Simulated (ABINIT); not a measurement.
# AlN: geometry relaxation (part 2 of 2)

AlN (F-43m, 2 atoms in the cell); Kohn-Sham DFT of a periodic cell, PBEsol, PseudoDojo NC SR PBEsol v0.4.1 standard, no spin polarisation (ABINIT 10.8.3); cutoff 1142.88 eV, 8×8×8 k-mesh, fermi-dirac of 0.05 eV. The structure derives from a Materials Project entry.

Geometry of the input (Å; fractional positions):
```
0.0000  2.1840  2.1840
2.1840  0.0000  2.1840
2.1840  2.1840  0.0000
Al 0.0000  0.0000  0.0000
N  0.2500  0.2500  0.2500
```

## The program's output, continued
```
     iter   Etot(hartree)      deltaE(h)  residm     vres2
 ETOT  1  -12.763227063150    -1.276E+01 8.461E-07 6.110E-01
 ETOT  2  -12.763237493948    -1.043E-05 1.381E-06 4.558E-01
 ETOT  3  -12.763309396265    -7.190E-05 3.341E-06 1.884E-03
 ETOT  4  -12.763309612957    -2.167E-07 9.124E-08 5.267E-06
 ETOT  5  -12.763309613138    -1.815E-10 1.064E-08 7.943E-08
 ETOT  6  -12.763309613148    -1.012E-11 3.713E-08 2.407E-10
 ETOT  7  -12.763309613148     4.459E-13 4.603E-09 5.438E-13

 At SCF step    7       vres2   =  5.44E-13 < tolvrs=  1.00E-12 =>converged.

 Cartesian components of stress tensor (hartree/bohr^3)
  sigma(1 1)= -1.57079413E-05  sigma(3 2)=  0.00000000E+00
  sigma(2 2)= -1.57079413E-05  sigma(3 1)=  0.00000000E+00
  sigma(3 3)= -1.57079413E-05  sigma(2 1)=  0.00000000E+00

--- !ResultsGS
iteration_state: {dtset: 1, itime: 2, icycle: 1, }
comment   : Summary of ground state results
lattice_vectors:
- [  0.0000000,   4.1323168,   4.1323168, ]
- [  4.1323168,   0.0000000,   4.1323168, ]
- [  4.1323168,   4.1323168,   0.0000000, ]
lattice_lengths: [   5.84398,    5.84398,    5.84398, ]
lattice_angles: [ 60.000,  60.000,  60.000, ] # degrees, (23, 13, 12)
lattice_volume:   1.4112723E+02
convergence: {deltae:  4.459E-13, res2:  5.438E-13, residm:  4.603E-09, diffor: null, }
etotal    :  -1.27633096E+01
entropy   :   0.00000000E+00
fermie    :   2.77238113E-01
cartesian_stress_tensor: # hartree/bohr^3
- [ -1.57079413E-05,   0.00000000E+00,   0.00000000E+00, ]
- [  0.00000000E+00,  -1.57079413E-05,   0.00000000E+00, ]
- [  0.00000000E+00,   0.00000000E+00,  -1.57079413E-05, ]
pressure_GPa:   4.6214E-01
xred      :
- [  4.6313E-32,   4.6313E-32,  -4.6313E-32, Al]
- [  2.5000E-01,   2.5000E-01,   2.5000E-01,  N]
cartesian_forces: # hartree/bohr
- [ -0.00000000E+00,  -0.00000000E+00,  -0.00000000E+00, ]
- [ -0.00000000E+00,  -0.00000000E+00,  -0.00000000E+00, ]
force_length_stats: {min:   0.00000000E+00, max:   0.00000000E+00, mean:   0.00000000E+00, }
...

 Integrated electronic density in atomic spheres:
 ------------------------------------------------
 Atom  Sphere_radius  Integrated_density
    1        2.00000          1.11758321
    2        2.00000          5.37085396

---OUTPUT-----------------------------------------------------------------------

 Cartesian coordinates (xcart) [bohr]
 -1.73012237493049E-47 -1.73012237493049E-47  3.82757399283666E-31
  2.06615838875672E+00  2.06615838875672E+00  2.06615838875672E+00
 Reduced coordinates (xred)
  4.63126884858505E-32  4.63126884858505E-32 -4.63126884858505E-32
  2.50000000000000E-01  2.50000000000000E-01  2.50000000000000E-01
 Cartesian forces (fcart) [Ha/bohr]; max,rms= 0.00000E+00 0.00000E+00 (free atoms)
 -0.00000000000000E+00 -0.00000000000000E+00 -0.00000000000000E+00
 -0.00000000000000E+00 -0.00000000000000E+00 -0.00000000000000E+00
 Gradient of E wrt nuclear positions in reduced coordinates (gred)
  0.00000000000000E+00  0.00000000000000E+00  0.00000000000000E+00
  0.00000000000000E+00  0.00000000000000E+00  0.00000000000000E+00
 Scale of Primitive Cell (acell) [bohr]
  5.84397843078138E+00  5.84397843078138E+00  5.84397843078138E+00
 Real space primitive translations (rprimd) [bohr]
  0.00000000000000E+00  4.13231677751343E+00  4.13231677751343E+00
  4.13231677751343E+00  0.00000000000000E+00  4.13231677751343E+00
  4.13231677751343E+00  4.13231677751343E+00  0.00000000000000E+00
 Unitary Cell Volume (ucvol) [Bohr^3]=  1.41127229284694E+02
 Angles (23,13,12)= [degrees]
  6.00000000000000E+01  6.00000000000000E+01  6.00000000000000E+01
 Lengths [Bohr]
  5.84397843078138E+00  5.84397843078138E+00  5.84397843078138E+00
 Stress tensor in cartesian coordinates (strten) [Ha/bohr^3]
 -1.57079413187549E-05  0.00000000000000E+00  0.00000000000000E+00
  0.00000000000000E+00 -1.57079413187549E-05  0.00000000000000E+00
  0.00000000000000E+00  0.00000000000000E+00 -1.57079413187549E-05
 Total energy (etotal) [Ha]= -1.27633096131480E+01

 Difference of energy with previous step (new-old):
           Absolute (Ha)=-1.51631E-05
           Relative     =-1.18802E-06

--- Iteration: ( 3/50) Internal Cycle: (1/1)
--------------------------------------------------------------------------------

---SELF-CONSISTENT-FIELD CONVERGENCE--------------------------------------------

--- !BeginCycle
iteration_state: {dtset: 1, itime: 3, icycle: 1, }
solver: {iscf: 7, nstep: 80, nline: 4, wfoptalg: 0, }
tolerances: {tolvrs: 1.00E-12, }
...

     iter   Etot(hartree)      deltaE(h)  residm     vres2
 ETOT  1  -12.763281698851    -1.276E+01 1.313E-07 2.250E-01
 ETOT  2  -12.763285473332    -3.774E-06 3.282E-07 1.684E-01
 ETOT  3  -12.763312071251    -2.660E-05 1.234E-06 6.995E-04
 ETOT  4  -12.763312151714    -8.046E-08 3.237E-08 1.947E-06
 ETOT  5  -12.763312151783    -6.893E-11 3.889E-09 2.717E-08
 ETOT  6  -12.763312151787    -3.716E-12 1.031E-09 8.425E-11
 ETOT  7  -12.763312151787     3.020E-14 1.073E-09 2.083E-13

 At SCF step    7       vres2   =  2.08E-13 < tolvrs=  1.00E-12 =>converged.

 Cartesian components of stress tensor (hartree/bohr^3)
  sigma(1 1)= -1.06178126E-07  sigma(3 2)=  0.00000000E+00
  sigma(2 2)= -1.06178126E-07  sigma(3 1)=  0.00000000E+00
  sigma(3 3)= -1.06178126E-07  sigma(2 1)=  0.00000000E+00

--- !ResultsGS
iteration_state: {dtset: 1, itime: 3, icycle: 1, }
comment   : Summary of ground state results
lattice_vectors:
- [  0.0000000,   4.1354544,   4.1354544, ]
- [  4.1354544,   0.0000000,   4.1354544, ]
- [  4.1354544,   4.1354544,   0.0000000, ]
lattice_lengths: [   5.84842,    5.84842,    5.84842, ]
lattice_angles: [ 60.000,  60.000,  60.000, ] # degrees, (23, 13, 12)
lattice_volume:   1.4144894E+02
convergence: {deltae:  3.020E-14, res2:  2.083E-13, residm:  1.073E-09, diffor: null, }
etotal    :  -1.27633122E+01
entropy   :   0.00000000E+00
fermie    :   2.76129565E-01
cartesian_stress_tensor: # hartree/bohr^3
- [ -1.06178126E-07,   0.00000000E+00,   0.00000000E+00, ]
- [  0.00000000E+00,  -1.06178126E-07,   0.00000000E+00, ]
- [  0.00000000E+00,   0.00000000E+00,  -1.06178126E-07, ]
pressure_GPa:   3.1239E-03
xred      :
- [ -1.4460E-31,  -1.4460E-31,   1.4460E-31, Al]
- [  2.5000E-01,   2.5000E-01,   2.5000E-01,  N]
cartesian_forces: # hartree/bohr
- [ -6.35851857E-32,  -6.35851857E-32,   1.90755557E-31, ]
- [  6.35851857E-32,   6.35851857E-32,  -1.90755557E-31, ]
force_length_stats: {min:   2.10888203E-31, max:   2.10888203E-31, mean:   2.10888203E-31, }
...

 Integrated electronic density in atomic spheres:
 ------------------------------------------------
 Atom  Sphere_radius  Integrated_density
    1        2.00000          1.11805217
    2        2.00000          5.37215219

---OUTPUT-----------------------------------------------------------------------

 Cartesian coordinates (xcart) [bohr]
  1.85740631333191E-46  1.85740631333191E-46 -1.19595784708189E-30
  2.06772719262397E+00  2.06772719262397E+00  2.06772719262397E+00
 Reduced coordinates (xred)
 -1.44598118570492E-31 -1.44598118570492E-31  1.44598118570492E-31
  2.50000000000000E-01  2.50000000000000E-01  2.50000000000000E-01
 Cartesian forces (fcart) [Ha/bohr]; max,rms= 1.90756E-31 1.21756E-31 (free atoms)
 -6.35851857081735E-32 -6.35851857081735E-32  1.90755557124520E-31
  6.35851857081735E-32  6.35851857081735E-32 -1.90755557124520E-31
 Gradient of E wrt nuclear positions in reduced coordinates (gred)
 -5.25907270147341E-31 -5.25907270147341E-31  5.25907270147341E-31
  5.25907270147341E-31  5.25907270147341E-31 -5.25907270147341E-31
 Scale of Primitive Cell (acell) [bohr]
  5.84841567819292E+00  5.84841567819292E+00  5.84841567819292E+00
 Real space primitive translations (rprimd) [bohr]
  0.00000000000000E+00  4.13545438524794E+00  4.13545438524794E+00
  4.13545438524794E+00  0.00000000000000E+00  4.13545438524794E+00
  4.13545438524794E+00  4.13545438524794E+00  0.00000000000000E+00
 Unitary Cell Volume (ucvol) [Bohr^3]=  1.41448940959843E+02
 Angles (23,13,12)= [degrees]
  6.00000000000000E+01  6.00000000000000E+01  6.00000000000000E+01
 Lengths [Bohr]
  5.84841567819292E+00  5.84841567819292E+00  5.84841567819292E+00
 Stress tensor in cartesian coordinates (strten) [Ha/bohr^3]
 -1.06178125694901E-07  0.00000000000000E+00  0.00000000000000E+00
  0.00000000000000E+00 -1.06178125694901E-07  0.00000000000000E+00
  0.00000000000000E+00  0.00000000000000E+00 -1.06178125694901E-07
 Total energy (etotal) [Ha]= -1.27633121517865E+01

 Difference of energy with previous step (new-old):
           Absolute (Ha)=-2.53864E-06
           Relative     =-1.98901E-07

 At Broyd/MD step   3, gradients are converged :
  max grad (force/stress) = 1.0618E-05 < tolmxf= 2.0000E-05 ha/bohr (free atoms)

================================================================================

 ----iterations are completed or convergence reached----

 Mean square residual over all n,k,spin=   63.500E-13; max=  10.730E-10
 reduced coordinates (array xred) for    2 atoms
      -0.000000000000     -0.000000000000      0.000000000000
       0.250000000000      0.250000000000      0.250000000000
 rms dE/dt=  7.4375E-31; max dE/dt=  1.0518E-30; dE/dt below (all hartree)
    1       0.000000000000      0.000000000000      0.000000000000
    2       0.000000000000      0.000000000000     -0.000000000000

 cartesian coordinates (angstrom) at end:
    1      0.00000000000000     0.00000000000000    -0.00000000000000
    2      1.09419410795873     1.09419410795873     1.09419410795873

 cartesian forces (hartree/bohr) at end:
    1     -0.00000000000000    -0.00000000000000     0.00000000000000
    2      0.00000000000000     0.00000000000000    -0.00000000000000
 frms,max,avg= 1.2175636E-31 1.9075556E-31   0.000E+00  0.000E+00  0.000E+00 h/b

 cartesian forces (eV/Angstrom) at end:
    1     -0.00000000000000    -0.00000000000000     0.00000000000000
    2      0.00000000000000     0.00000000000000    -0.00000000000000
 frms,max,avg= 6.2609638E-30 9.8090451E-30   0.000E+00  0.000E+00  0.000E+00 e/A
 length scales=  5.848415678193  5.848415678193  5.848415678193 bohr
              =  3.094848294688  3.094848294688  3.094848294688 angstroms
 Fermi (or HOMO) energy (hartree) =   0.27613   Average Vxc (hartree)=  -0.39984
 Eigenvalues (hartree) for nkpt=  29  k points:
 kpt#   1, nband=  8, wtk=  0.00195, kpt=  0.0000  0.0000  0.0000 (reduced coord)
  -0.34038    0.20785    0.20785    0.20785    0.35726    0.66399    0.66399    0.66399
      occupation numbers for kpt#   1
   2.00000    2.00000    2.00000    2.00000    0.00000    0.00000    0.00000    0.00000
 prteigrs : prtvol=0 or 1, do not print more k-points.

--- !EnergyTerms
iteration_state     : {dtset: 1, itime: 3, icycle: 1, }
comment             : Components of total free energy in Hartree
kinetic             :  8.13970698654767E+00
hartree             :  2.78864575491201E+00
xc                  : -4.20173544015073E+00
Ewald energy        : -1.08780905831416E+01
psp_core            :  3.36527237598059E-01
local_psp           : -8.30105752114404E+00
non_local_psp       : -6.47308586407858E-01
internal            : -1.27633121517865E+01
'-kT*entropy'       : -1.06632993944048E-15
total_energy        : -1.27633121517865E+01
total_energy_eV     : -3.47307416740286E+02
band_energy         :  1.78443213227893E-01
...

 Cartesian components of stress tensor (hartree/bohr^3)
  sigma(1 1)= -1.06178126E-07  sigma(3 2)=  0.00000000E+00
  sigma(2 2)= -1.06178126E-07  sigma(3 1)=  0.00000000E+00
  sigma(3 3)= -1.06178126E-07  sigma(2 1)=  0.00000000E+00

-Cartesian components of stress tensor (GPa)         [Pressure=  3.1239E-03 GPa]
- sigma(1 1)= -3.12386831E-03  sigma(3 2)=  0.00000000E+00
- sigma(2 2)= -3.12386831E-03  sigma(3 1)=  0.00000000E+00
- sigma(3 3)= -3.12386831E-03  sigma(2 1)=  0.00000000E+00

== END DATASET(S) ==============================================================
================================================================================

 -outvars: echo values of variables after computation  --------
            acell      5.8484156782E+00  5.8484156782E+00  5.8484156782E+00 Bohr
           etotal     -1.2763312152E+01
            fcart     -6.3585185708E-32 -6.3585185708E-32  1.9075555712E-31
                       6.3585185708E-32  6.3585185708E-32 -1.9075555712E-31
            rprim      0.0000000000E+00  7.0710678119E-01  7.0710678119E-01
                       7.0710678119E-01  0.0000000000E+00  7.0710678119E-01
                       7.0710678119E-01  7.0710678119E-01  0.0000000000E+00
           strten     -1.0617812569E-07 -1.0617812569E-07 -1.0617812569E-07
                       0.0000000000E+00  0.0000000000E+00  0.0000000000E+00
           xangst      9.8289709174E-47  9.8289709174E-47 -6.3287363745E-31
                       1.0941941080E+00  1.0941941080E+00  1.0941941080E+00
             xred     -1.4459811857E-31 -1.4459811857E-31  1.4459811857E-31
                       2.5000000000E-01  2.5000000000E-01  2.5000000000E-01
 Calculation completed.
```

## Trajectory as extended XYZ (Å, eV, eV/Å), 3 frames, from step=0 to step=2
```
2
Lattice="0.0000 2.1840 2.1840 2.1840 0.0000 2.1840 2.1840 2.1840 0.0000" Properties=species:S:1:pos:R:3:forces:R:3 step=0 energy=-347.30694
Al    0.0000    0.0000    0.0000    0.0000   0.0000   0.0000
N     1.0920    1.0920    1.0920    0.0000   0.0000   0.0000
2
Lattice="0.0000 2.1867 2.1867 2.1867 0.0000 2.1867 2.1867 2.1867 0.0000" Properties=species:S:1:pos:R:3:forces:R:3 step=1 energy=-347.30735
Al    0.0000    0.0000    0.0000    0.0000   0.0000   0.0000
N     1.0934    1.0934    1.0934    0.0000   0.0000   0.0000
2
Lattice="0.0000 2.1884 2.1884 2.1884 0.0000 2.1884 2.1884 2.1884 0.0000" Properties=species:S:1:pos:R:3:forces:R:3 step=2 energy=-347.30742
Al    0.0000    0.0000    0.0000    0.0000   0.0000   0.0000
N     1.0942    1.0942    1.0942    0.0000   0.0000   0.0000
```

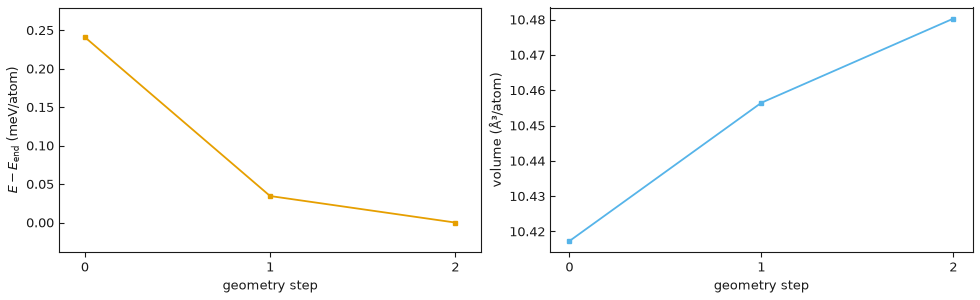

**Figure 1.** Progress of the relaxation, step by step (steps are counted from 0). Over 2 geometry steps the energy falls by 0.2 meV per atom. All forces vanish by symmetry, so only the cell relaxes. No atom moves by more than 0.005 Å relative to the cell. 

Command: `abinit run.abi > log 2>&1`.
